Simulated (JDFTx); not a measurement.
Geometry relaxation, with input and output: C (part 2 of 2)

C (Fd-3m, 2 atoms in the cell); Kohn-Sham DFT of a periodic cell, PBE with D3(BJ), PseudoDojo-SR-PBE-0.5-standard, no spin polarisation (JDFTx 1.7.0 (patched build)); cutoff 1115.67 eV, 13×13×13 k-mesh, fermi-dirac of 0.05 eV. The structure derives from an entry of the Crystallography Open Database.

Geometry of the input (Å; fractional positions):
```
0.0000  1.7834  1.7834
1.7834  0.0000  1.7834
1.7834  1.7834  0.0000
C  0.7500  0.7500  0.7500
C  0.5000  0.5000  0.5000
```

### Log, continued
```
-------- Electronic minimization -----------
Will mix electronic density at each iteration.
	FillingsUpdate:  mu: +0.598116807  nElectrons: 8.000000
	FillingsUpdate:  mu: +0.602905568  nElectrons: 8.000000
SCF: Cycle:  0   F: -11.460136146797586   dF: -6.102e-06   |Residual|: 6.344e-04   |deigs|: 4.019e-04
	FillingsUpdate:  mu: +0.602857356  nElectrons: 8.000000
SCF: Cycle:  1   F: -11.460136324864372   dF: -1.781e-07   |Residual|: 2.922e-04   |deigs|: 1.173e-04
	FillingsUpdate:  mu: +0.602814648  nElectrons: 8.000000
SCF: Cycle:  2   F: -11.460136361828233   dF: -3.696e-08   |Residual|: 1.863e-05   |deigs|: 1.351e-04
	FillingsUpdate:  mu: +0.602811211  nElectrons: 8.000000
SCF: Cycle:  3   F: -11.460136363329443   dF: -1.501e-09   |Residual|: 9.020e-06   |deigs|: 5.279e-05
	FillingsUpdate:  mu: +0.602810013  nElectrons: 8.000000
SCF: Cycle:  4   F: -11.460136363834028   dF: -5.046e-10   |Residual|: 2.301e-06   |deigs|: 2.200e-04
	FillingsUpdate:  mu: +0.602809312  nElectrons: 8.000000
SCF: Cycle:  5   F: -11.460136363858950   dF: -2.492e-11   |Residual|: 3.951e-07   |deigs|: 1.439e-04
SCF: Converged (|Delta E|<1.000000e-09 for 2 iters).

Setting wave functions to eigenvectors of Hamiltonian

Computing DFT-D3 correction:
# coordination-number C 4.503 4.503
# diagonal-C6 C 18.21 18.21
EvdW_6 =   -0.010093
EvdW_8 =   -0.004079
# Lattice vectors:
R =
[            0      3.36136      3.36136  ]
[      3.36136            0      3.36136  ]
[      3.36136      3.36136            0  ]
unit cell volume = 75.9583

# Strain tensor in Cartesian coordinates:
[  -0.00258767            0            0  ]
[            0  -0.00258767            0  ]
[            0            0  -0.00258767  ]

# Stress tensor in Cartesian coordinates [Eh/a0^3]:
[  4.51268e-06            0            0  ]
[            0  4.51268e-06            0  ]
[            0            0  4.51268e-06  ]

# Ionic positions in lattice coordinates:
ion C   0.750000000000000   0.750000000000000   0.750000000000000 1
ion C   0.500000000000000   0.500000000000000   0.500000000000000 1

# Forces in Cartesian coordinates:
force C  -0.000000000000000   0.000000000000000  -0.000000000000000 1
force C  -0.000000000000000  -0.000000000000000  -0.000000000000000 1

# Energy components:
   Eewald =      -12.8205195275807586
       EH =        0.9620372642000039
     Eloc =       -3.7604188555988021
      Enl =       -0.5720250006061205
     EvdW =       -0.0141715457136410
      Exc =       -4.3468527322459840
 Exc_core =        0.5918358991758490
       KE =        8.4999781345105045
-------------------------------------
     Etot =      -11.4601363638589486
       TS =        0.0000000000000014
-------------------------------------
        F =      -11.4601363638589504

LatticeMinimize: Iter:   2  F: -11.460136363858950  |grad|_K:  1.398e-04  alpha:  1.000e+00  linmin: -1.000e+00

#--- Lowdin population analysis ---
# oxidation-state C +0.015 +0.015

Computing DFT-D3 correction:
# coordination-number C 4.504 4.504
# diagonal-C6 C 18.21 18.21
EvdW_6 =   -0.010095
EvdW_8 =   -0.004080

-------- Electronic minimization -----------
Will mix electronic density at each iteration.
	FillingsUpdate:  mu: +0.602809312  nElectrons: 8.000000
	FillingsUpdate:  mu: +0.603017469  nElectrons: 8.000000
SCF: Cycle:  0   F: -11.460136408120698   dF: -5.515e-09   |Residual|: 1.418e-05   |deigs|: 4.564e-05
	FillingsUpdate:  mu: +0.603016230  nElectrons: 8.000000
SCF: Cycle:  1   F: -11.460136414443349   dF: -6.323e-09   |Residual|: 2.012e-05   |deigs|: 6.810e-05
	FillingsUpdate:  mu: +0.603017832  nElectrons: 8.000000
SCF: Cycle:  2   F: -11.460136414345167   dF: +9.818e-11   |Residual|: 3.197e-05   |deigs|: 3.347e-05
	FillingsUpdate:  mu: +0.603012986  nElectrons: 8.000000
SCF: Cycle:  3   F: -11.460136414565648   dF: -2.205e-10   |Residual|: 2.959e-06   |deigs|: 2.070e-04
	FillingsUpdate:  mu: +0.603013200  nElectrons: 8.000000
SCF: Cycle:  4   F: -11.460136414566596   dF: -9.486e-13   |Residual|: 1.468e-06   |deigs|: 7.403e-05
SCF: Converged (|Delta E|<1.000000e-09 for 2 iters).

Setting wave functions to eigenvectors of Hamiltonian

Computing DFT-D3 correction:
# coordination-number C 4.504 4.504
# diagonal-C6 C 18.21 18.21
EvdW_6 =   -0.010095
EvdW_8 =   -0.004080
# Lattice vectors:
R =
[            0      3.36106      3.36106  ]
[      3.36106            0      3.36106  ]
[      3.36106      3.36106            0  ]
unit cell volume = 75.9377

# Strain tensor in Cartesian coordinates:
[   -0.0026777            0            0  ]
[            0   -0.0026777            0  ]
[            0            0   -0.0026777  ]

# Stress tensor in Cartesian coordinates [Eh/a0^3]:
[  4.41373e-07            0            0  ]
[            0  4.41373e-07            0  ]
[            0            0  4.41373e-07  ]

# Ionic positions in lattice coordinates:
ion C   0.750000000000000   0.750000000000000   0.750000000000000 1
ion C   0.500000000000000   0.500000000000000   0.500000000000000 1

# Forces in Cartesian coordinates:
force C   0.000000000000000  -0.000000000000000  -0.000000000000000 1
force C   0.000000000000000   0.000000000000000  -0.000000000000000 1

# Energy components:
   Eewald =      -12.8216768541889401
       EH =        0.9618992727784684
     Eloc =       -3.7596181778624040
      Enl =       -0.5721862174319173
     EvdW =       -0.0141753711055379
      Exc =       -4.3470870061284348
 Exc_core =        0.5918359000104004
       KE =        8.5008720393617700
-------------------------------------
     Etot =      -11.4601364145665947
       TS =        0.0000000000000014
-------------------------------------
        F =      -11.4601364145665965

LatticeMinimize: Iter:   3  F: -11.460136414566596  |grad|_K:  1.367e-05  alpha:  1.000e+00  linmin: -1.000e+00

#--- Lowdin population analysis ---
# oxidation-state C +0.015 +0.015

Computing DFT-D3 correction:
# coordination-number C 4.504 4.504
# diagonal-C6 C 18.21 18.21
EvdW_6 =   -0.010096
EvdW_8 =   -0.004080

-------- Electronic minimization -----------
Will mix electronic density at each iteration.
	FillingsUpdate:  mu: +0.603013200  nElectrons: 8.000000
	FillingsUpdate:  mu: +0.603032748  nElectrons: 8.000000
SCF: Cycle:  0   F: -11.460136414937807   dF: -4.610e-11   |Residual|: 1.308e-06   |deigs|: 2.135e-05
	FillingsUpdate:  mu: +0.603032629  nElectrons: 8.000000
SCF: Cycle:  1   F: -11.460136415000603   dF: -6.280e-11   |Residual|: 2.256e-06   |deigs|: 2.689e-05
SCF: Converged (|Delta E|<1.000000e-09 for 2 iters).

Setting wave functions to eigenvectors of Hamiltonian

Computing DFT-D3 correction:
# coordination-number C 4.504 4.504
# diagonal-C6 C 18.21 18.21
EvdW_6 =   -0.010096
EvdW_8 =   -0.004080
# Lattice vectors:
R =
[            0      3.36103      3.36103  ]
[      3.36103            0      3.36103  ]
[      3.36103      3.36103            0  ]
unit cell volume = 75.9358

# Strain tensor in Cartesian coordinates:
[  -0.00268609            0            0  ]
[            0  -0.00268609            0  ]
[            0            0  -0.00268609  ]

# Stress tensor in Cartesian coordinates [Eh/a0^3]:
[ -1.56379e-08            0            0  ]
[            0 -1.56379e-08            0  ]
[            0            0 -1.56379e-08  ]

# Ionic positions in lattice coordinates:
ion C   0.750000000000000   0.750000000000000   0.750000000000000 1
ion C   0.500000000000000   0.500000000000000   0.500000000000000 1

# Forces in Cartesian coordinates:
force C  -0.000000000000000   0.000000000000000   0.000000000000000 1
force C  -0.000000000000000   0.000000000000000   0.000000000000000 1

# Energy components:
   Eewald =      -12.8217846710311196
       EH =        0.9618844356712547
     Eloc =       -3.7595382548961847
      Enl =       -0.5722007217011987
     EvdW =       -0.0141757275130878
      Exc =       -4.3471079726513331
 Exc_core =        0.5918359000904261
       KE =        8.5009505970306414
-------------------------------------
     Etot =      -11.4601364150006013
       TS =        0.0000000000000014
-------------------------------------
        F =      -11.4601364150006031

LatticeMinimize: Iter:   4  F: -11.460136415000603  |grad|_K:  4.844e-07  alpha:  1.000e+00  linmin:  1.000e+00
LatticeMinimize: Converged (|Delta F|<1.000000e-06 for 2 iters).

#--- Lowdin population analysis ---
# oxidation-state C +0.015 +0.015

Dumping 'run.eigStats' ...
	eMin: -0.297408 at state 0 ( [ +0.000000 +0.000000 +0.000000 ] spin 0 )
	HOMO: +0.496309 at state 0 ( [ +0.000000 +0.000000 +0.000000 ] spin 0 )
	mu  : +0.603033
	LUMO: +0.651321 at state 43 ( [ +0.000000 +0.384615 +0.384615 ] spin 0 )
	eMax: +1.343945 at state 47 ( [ +0.000000 +0.461538 +0.461538 ] spin 0 )
	HOMO-LUMO gap: +0.155012
	Optical gap  : +0.207527 at state 0 ( [ +0.000000 +0.000000 +0.000000 ] spin 0 )
Done!
```

### Trajectory as extended XYZ (Å, eV, eV/Å), 5 frames, from step=0 to step=4
```
2
Lattice="0.0000 1.7834 1.7834 1.7834 0.0000 1.7834 1.7834 1.7834 0.0000" Properties=species:S:1:pos:R:3:forces:R:3 step=0 energy=-311.84519
C     2.6751    2.6751    2.6751    0.0000   0.0000   0.0000
C     1.7834    1.7834    1.7834    0.0000   0.0000   0.0000
2
Lattice="0.0000 1.7825 1.7825 1.7825 0.0000 1.7825 1.7825 1.7825 0.0000" Properties=species:S:1:pos:R:3:forces:R:3 step=1 energy=-311.84553
C     2.6737    2.6737    2.6737    0.0000   0.0000   0.0000
C     1.7825    1.7825    1.7825    0.0000   0.0000   0.0000
2
Lattice="0.0000 1.7788 1.7788 1.7788 0.0000 1.7788 1.7788 1.7788 0.0000" Properties=species:S:1:pos:R:3:forces:R:3 step=2 energy=-311.84620
C     2.6681    2.6681    2.6681    0.0000   0.0000   0.0000
C     1.7788    1.7788    1.7788    0.0000   0.0000   0.0000
2
Lattice="0.0000 1.7786 1.7786 1.7786 0.0000 1.7786 1.7786 1.7786 0.0000" Properties=species:S:1:pos:R:3:forces:R:3 step=3 energy=-311.84620
C     2.6679    2.6679    2.6679    0.0000   0.0000   0.0000
C     1.7786    1.7786    1.7786    0.0000   0.0000   0.0000
2
Lattice="0.0000 1.7786 1.7786 1.7786 0.0000 1.7786 1.7786 1.7786 0.0000" Properties=species:S:1:pos:R:3:forces:R:3 step=4 energy=-311.84620
C     2.6679    2.6679    2.6679    0.0000   0.0000   0.0000
C     1.7786    1.7786    1.7786    0.0000   0.0000   0.0000
```

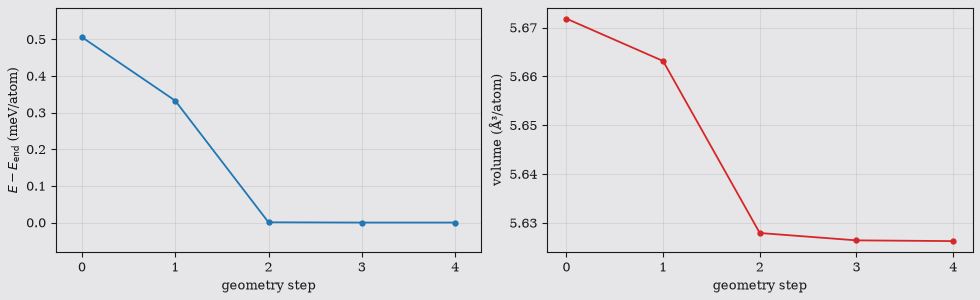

Figure 1. Progress of the relaxation, step by step (steps are counted from 0). After 4 geometry steps the energy has fallen by 0.5 meV per atom. All forces vanish by symmetry, so only the cell relaxes. The atoms keep their places relative to the cell (all moves are under 0.005 Å). Cell: a = b = c 3.567 → 3.557 Å (−0.3 %). Volume −0.8 %. Among the contacts that change: C1–C2 1.544 → 1.540 Å. The space group stays Fd-3m (No. 227). (Atoms are counted from 1 in the order of the input.)

### Key numbers

| quantity | value |
| --- | --- |
| outcome | converged |
| space group (tolerance 0.01 Å) | Fd-3m (227) |
| electrons treated | 8 |
| free energy | −311.8462 eV |
| gap on the k-point mesh | 4.22 eV |
| pressure | 0.00 GPa |
| final volume | 11.25 Å³ |
| largest force (length of the vector) at the end | under 0.001 eV/Å |
| final cell | a = 2.515 Å, b = 2.515 Å, c = 2.515 Å, α = 60.00°, β = 60.00°, γ = 60.00° |
| hardware | 1 thread of Arm Neoverse V2, 24 GiB of memory available, shared host |
